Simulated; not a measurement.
# A series of single points on HfO₂

System: HfO₂ (P4₂/nmc, 6 atoms in the cell).
Method: DFT PBE, scalar-relativistic, plane waves, PAW, no spin polarisation.

The 8 runs differ only in the geometry, by a shift of atoms along one path in a fixed cell. The shift s is measured from run 5: O3 moves along the Cartesian direction (0.00, 0.00, −1.00), and O4, O5 and O6 with it in fixed proportion. The structure derives from a Materials Project entry.

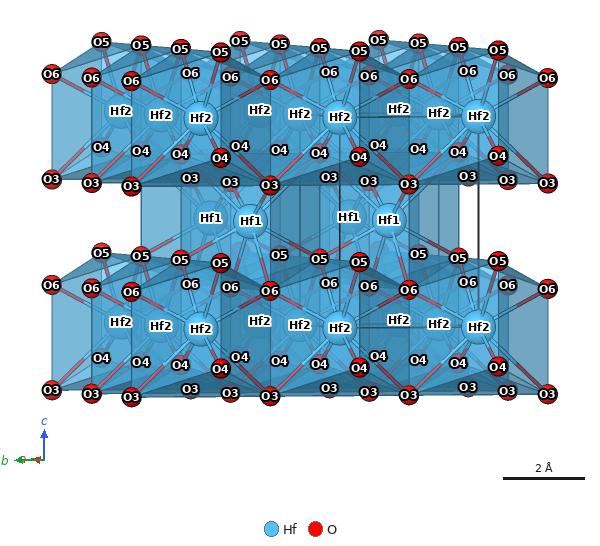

Figure 1. The structure of run 5 (polyhedral view of the cell of the calculation, repeated 2 × 2 × 1, seen at an oblique angle; polyhedra are completed across the faces of the cell; atoms are numbered from 1 in the order of the input). An atom can appear more than once, as a periodic image.

### Input of run 5
```yaml
crystal:
  lattice:
    - [3.6043047991, 0.0, 0.0]
    - [0.0, 3.6043047991, 0.0]
    - [0.0, 0.0, 5.2639673039]
  atoms:
    - { symbol: Hf, position: [0.5, 0.5, 0.5] }
    - { symbol: Hf, position: [0.0, 0.0, 0.0] }
    - { symbol: O, position: [0.0, 0.5, 0.6790042843] }
    - { symbol: O, position: [0.5, 0.0, 0.8209957157] }
    - { symbol: O, position: [0.5, 0.0, 0.3209957157] }
    - { symbol: O, position: [0.0, 0.5, 0.1790042843] }
basis:
  ecutwfc: 420
kpoints:
  mp_grid: { grid: [6, 6, 4] }
hamiltonian:
  xc: pbe
scf:
  occupations: { method: gaussian, width: 0.05 }
output:
  forces: true
  stress: true
  eigenvalues: true
```

Command:
```bash
dft run input.yaml --threads 2 --pin off --max-ram 5120MiB --backend cpu --events-out ev --progress --plain --runs-dir out
```

Lattice vectors (Å) and fractional positions of run 5:
```
   3.604305    0.000000    0.000000
   0.000000    3.604305    0.000000
   0.000000    0.000000    5.263967
Hf  0.500000  0.500000  0.500000
Hf  0.000000  0.000000  0.000000
O   0.000000  0.500000  0.679004
O   0.500000  0.000000  0.820996
O   0.500000  0.000000  0.320996
O   0.000000  0.500000  0.179004
```

Run 6 differs from it as follows:
```diff
-    - { symbol: O, position: [0.0, 0.5, 0.6790042843] }
-    - { symbol: O, position: [0.5, 0.0, 0.8209957157] }
-    - { symbol: O, position: [0.5, 0.0, 0.3209957157] }
-    - { symbol: O, position: [0.0, 0.5, 0.1790042843] }
+    - { symbol: O, position: [0.0, 0.5, 0.6505086666] }
+    - { symbol: O, position: [0.5, 0.0, 0.8494913334] }
+    - { symbol: O, position: [0.5, 0.0, 0.3494913334] }
+    - { symbol: O, position: [0.0, 0.5, 0.1505086666] }
```

### Results, with one run withheld

| run | shift s of O3 (Å) | free energy per atom, from the lowest run given (meV) | pressure (GPa) | gap on the mesh (eV) | force along the path (eV/Å) |
| --- | --- | --- | --- | --- | --- |
| 1 | −0.3750 | 46.79 | −7.32 | 3.44 | −0.023 |
| 2 | −0.3000 | 39.08 | −6.91 | 3.69 | 1.191 |
| 3 | −0.2250 | 19.93 | −5.62 | 4.01 | 1.723 |
| 4 | −0.1500 | 0.00 | −3.34 | 4.34 | 1.306 |
| 5 | 0.0000 | 2.94 | 4.52 | 4.71 | −2.009 |
| 6 | 0.1500 | ? | ? | ? | ? |
| 7 | 0.1875 | 166.74 | 20.70 | 4.57 | −8.715 |
| 8 | 0.2250 | 225.68 | 24.72 | 4.54 | −10.145 |

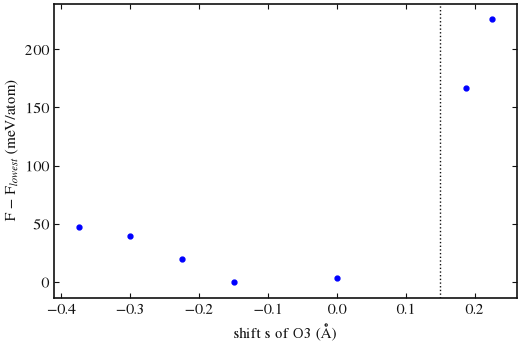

Figure 2. Free energy per atom of the runs given; the dotted line marks run 6.

Fit the runs given and predict run 6.

A cubic polynomial in the coordinate, fitted to the 7 runs given, misses them by at most 2.87 meV per atom. With x = s + 0.0911, it reads F = −5.9691 − 55.976 x + 1438.7 x² + 3411.4 x³ (meV per atom). At run 6 it gives 111.98 meV per atom, and the run itself gives 116.75. The slope of the fit gives a force −dF/ds of −7.396 eV/Å along the path (summed over the atoms that move), and the printed forces give −7.283 eV/Å. The fit has its minimum at s = −0.0728 Å. The gap on the mesh lies between 3.44 eV (run 1) and 4.71 eV (run 5); run 6 has 4.60 eV. These are gaps of this functional on this mesh, which can miss the band edges; they aren't the measured gap.

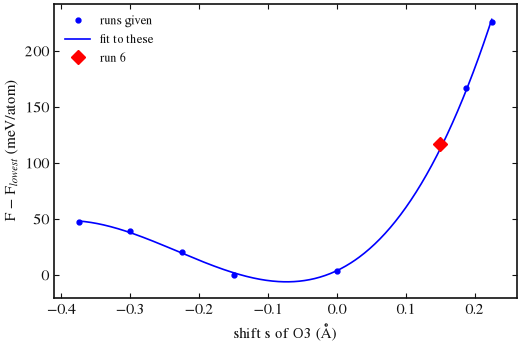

Figure 3. The fit and the withheld run.

### Output, shortened to warnings, some set-up lines, iterations and results (run 6)
```
Basis set: ecut = 420 eV, 1321 PW (Γ), exchange–correlation on 50×50×72 points (8 copies of the dense FFT grid, shifted against one another)
Symmetry: 16 space group operations
k-points: 30 of 144
Initial density: superposition of atomic densities (neutral atoms: chi_scale 0, normalization atom), corrected by the library's trained network
[...]
SCF iter   1: F=—  HF=-33722.282812 eV  |F-HF|=—  |Δ(HF+E_count)|=         —  Δρ=2.36e-3  dr2=1.14e-3  ethr=1.77e-3  ⟨swp⟩=5.8  Hψ=4477  notcnv=0
SCF iter   2: F=—  HF=-33722.284495 eV  |F-HF|=—  |Δ(HF+E_count)|=   1.68e-3  Δρ=1.36e-3  dr2=4.08e-4  ethr=1.49e-6  ⟨swp⟩=3.0  Hψ=2800  notcnv=0
SCF iter   3: F=—  HF=-33722.285203 eV  |F-HF|=—  |Δ(HF+E_count)|=   7.07e-4  Δρ=4.75e-4  dr2=1.02e-4  ethr=5.36e-7  ⟨swp⟩=2.0  Hψ=2314  notcnv=0
SCF iter   4: F=—  HF=-33722.285198 eV  |F-HF|=—  |Δ(HF+E_count)|=   4.09e-6  Δρ=1.33e-4  dr2=8.16e-6  ethr=1.34e-7  ⟨swp⟩=2.0  Hψ=2191  notcnv=0
SCF iter   5: F=—  HF=-33722.285363 eV  |F-HF|=—  |Δ(HF+E_count)|=   1.64e-4  Δρ=4.85e-5  dr2=1.17e-6  ethr=1.07e-8  ⟨swp⟩=2.1  Hψ=2222  notcnv=0
SCF iter   6: F=—  HF=-33722.285364 eV  |F-HF|=—  |Δ(HF+E_count)|=   1.34e-6  Δρ=1.79e-5  dr2=1.80e-7  ethr=1.54e-9  ⟨swp⟩=2.0  Hψ=2414  notcnv=0
SCF iter   7: F=-33722.285364 eV  HF=-33722.285364 eV  |F-HF|=1.72e-8  |Δ(HF+E_count)|=   2.78e-7  Δρ=7.86e-6  dr2=2.40e-8  ethr=1.32e-10  ⟨swp⟩=7.8  Hψ=5883  notcnv=0
SCF 1 converged in 7 iterations: F = -33722.285364 eV  dr2 = 2.40e-8
SCF converged after 7 iterations
Free energy (F): -33722.285364 eV
Harris-Foulkes:  -33722.285364 eV  (|F-HF|=1.72e-8)
Internal energy: -33722.285364 eV  (E = F + TS)
E sigma→0 (E₀):  -33722.285364 eV
Fermi energy:    16.724583 eV
--- Per-component energies (eV) ---
  E_band       = 33.124679
  E_kinetic    = 1553.684930
  E_local      = -12034.873919  (includes V_loc(G=0)·N_el)
  E_nonlocal   = -2291.703237
  E_hartree    = 5508.602328
  E_xc         = -897.640516
  E_vxc        = -912.252163  (∫ρ·V_xc dr)
  E_paw        = -14490.020997  (= ΣΔE_a)
  E_vpaw       = 2701.062808  (= ΣTr[D̂ρ^β])
  E_aug_tail   = 0.010030  (compensation charges beyond the density's cutoff)
  E_ewald      = -11070.343982
  E_smearing   = -0.000000  (= −TS)
  E_closure    = 0.000000  (closes the sum)
  Σ components = -33722.285364   (vs F -33722.285364, Δ=0.00e0)
--- Forces (eV/Å), atoms counted from 1 ---
  atom   1  Hf    -0.00000000     0.00000000     0.00000000
  atom   2  Hf     0.00000000     0.00000000    -0.00000000
  atom   3  O     -0.00000000     0.00000000     1.82084509
  atom   4  O      0.00000000     0.00000000    -1.82084509
  atom   5  O     -0.00000000     0.00000000    -1.82084509
  atom   6  O      0.00000000     0.00000000     1.82084509
  max |Σ_I F_I| component: 2.22e-16 eV/Å
--- Stress (GPa, compression-positive) ---
       16.399204      -0.000000       0.000000
       -0.000000      16.399204       0.000000
        0.000000       0.000000      17.984789
  P = ⅓ Tr σ = 16.9277 GPa (169.277 kbar)
```

Notes: Spin–orbit coupling is left out, which matters for Hf.

Timing: 8 timed runs behind this (PBE single point; inputs of 6 atoms) needed 2.5 s of wall time each, on 2 threads of Arm Neoverse V2. The hosts were shared, and the program was a development build.
